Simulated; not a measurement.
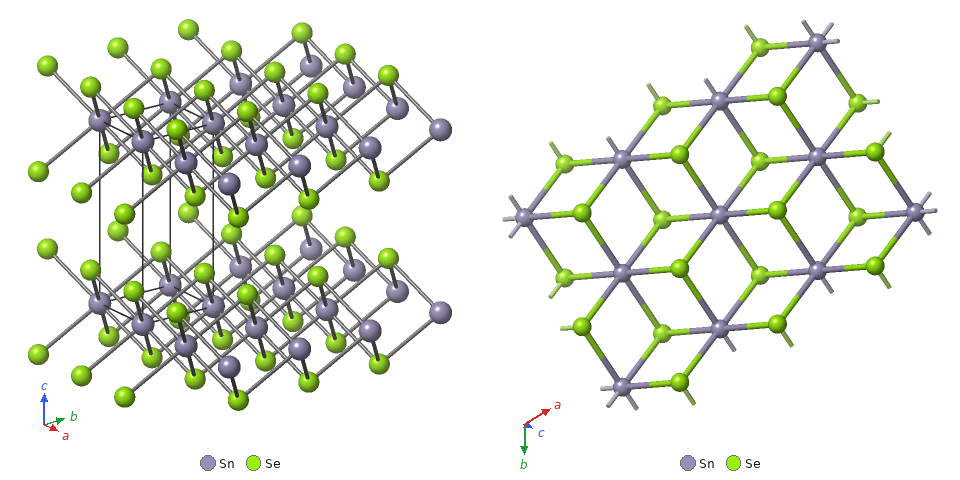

Left: the structure. Right: its underlying net. Nodes are coloured by element. One layer is drawn. Short stubs are edges that leave the cut-out.

System SnSe₂ (space group P-3m1, No. 164); source of the atomic positions: the input geometry of an electronic-structure calculation (not necessarily at equilibrium).

Bonds are taken as Se–Sn below 3.1 Å; no other contact counts. The graph is simplified in the usual way: terminal and isolated atoms are pruned, two-connected atoms become edges.

The result is a binodal (3,6)-connected, two-periodic (layers) net: Se is a 3-connected node; Sn is a 6-connected node, in the ratio 2:1. It is the kgd net, known from the layers of CdI2 (1T type). The layers lie parallel to (001).

| node | links | point symbol | coordination sequence |
| --- | --- | --- | --- |
| Se | 3 | 4³ | 3 12 9 24 15 36 21 48 |
| Sn | 6 | 4⁶·6⁶·8³ | 6 6 18 12 30 18 42 24 |

Cost: the run behind this (3 atoms in its input) took 23 s on one NVIDIA H100 GPU, with 4 threads of AMD EPYC 7R13 (Zen 3). The host was shared, so the time is rough. The program was a development build.
